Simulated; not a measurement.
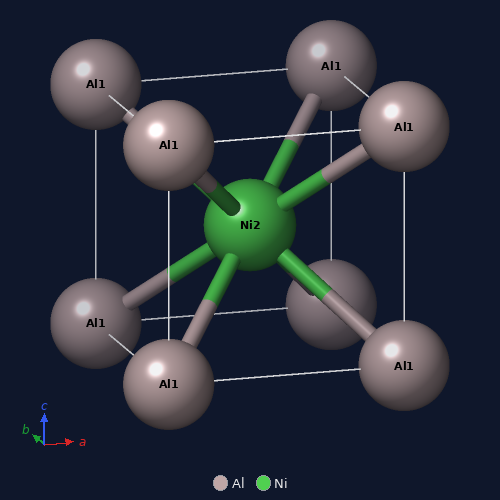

The system is AlNi (P4/mmm, No. 123; 2 atoms in the cell); the picture shows the reference structure. 
- The energy is mapped over two homogeneous strains.
- Coordinates scanned: (1) normal strain along x; (2) normal strain along y.
- Nothing is relaxed (symmetry fixes all fractional coordinates).
- The grid has 7 × 7 points; 28 points were computed and 21 follow by symmetry.
- Points are written as (first, second).
- Energies are in meV/atom, from the lowest grid point.
- The runs have no spin polarisation; a magnetic state may lie lower.
- Method: DFT PBE, scalar-relativistic, plane waves, PAW. Settings: cutoff 520 eV, k-mesh 16×16×16, gaussian smearing 0.15 eV, no spin polarisation.

Its coordinates:

```xyz
2
Lattice="2.0426 -2.0426 0.0000 2.0426 2.0426 0.0000 0.0000 0.0000 2.9004" Properties=species:S:1:pos:R:3 pbc="T T T"
Al    0.0000    0.0000    0.0000
Ni    2.0426    0.0000    1.4502
```

The input of one point:

```yaml
crystal:
  lattice:
    - [2.0426321469, -2.042598345, 0.0]
    - [2.0426321469, 2.042598345, 0.0]
    - [0.0, 0.0, 2.9004437058]
  atoms:
    - { symbol: Al, position: [0.0, 0.0, 0.0] }
    - { symbol: Ni, position: [0.5, 0.5, 0.5] }
basis:
  ecutwfc: 520.0
kpoints:
  mp_grid: { grid: [16, 16, 16] }
hamiltonian:
  xc: pbe
  pseudopotentials: { kind: paw, paw: { folder: soft_1 } }
scf:
  occupations: { method: gaussian, width: 0.15 }
output:
  forces: true
  stress: true
  eigenvalues: true
```

Range: normal strain along x from −11.0 to 11.0 %; normal strain along y from −11.0 to 11.0 %.

Q: Predict the map.

A: The lowest grid point is at (0.0 %, 0.0 %). No other kind of well shows on this grid. The highest grid point, (−11.0 %, −11.0 %), lies 424 meV/atom above the lowest. Round the minimum the valley is strongly tilted: raising normal strain along x shifts the best value of normal strain along y downwards (coupling k₁₂/√(k₁₁k₂₂) about 0.6).

| normal strain along y ↓, normal strain along x → | −11.0 | −7.3 | −3.7 | 0.0 | 3.7 | 7.3 | 11.0 |
| --- | --- | --- | --- | --- | --- | --- | --- |
| 11.0 | 81 | 46 | 47 | 72 | 115 | 171 | 235 |
| 7.3 | 80 | 32 | 21 | 35 | 68 | 114 | 171 |
| 3.7 | 97 | 33 | 8 | 9 | 31 | 68 | 115 |
| 0.0 | 132 | 53 | 12 | 0 | 9 | 35 | 72 |
| −3.7 | 194 | 96 | 39 | 12 | 8 | 21 | 47 |
| −7.3 | 287 | 171 | 96 | 53 | 33 | 32 | 46 |
| −11.0 | 424 | 287 | 194 | 132 | 97 | 80 | 81 |

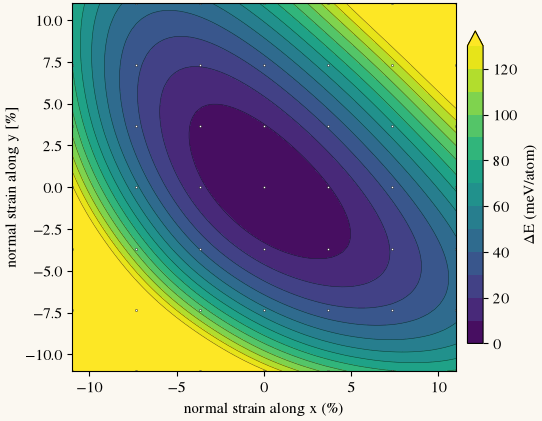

Drawn: filled contours, dots at the grid points, one colour for all values above the top of the scale. Between grid points the surface is interpolated.

The whole map (28 points run) took 13 min on 2 threads of Arm Neoverse N1 (shared host).
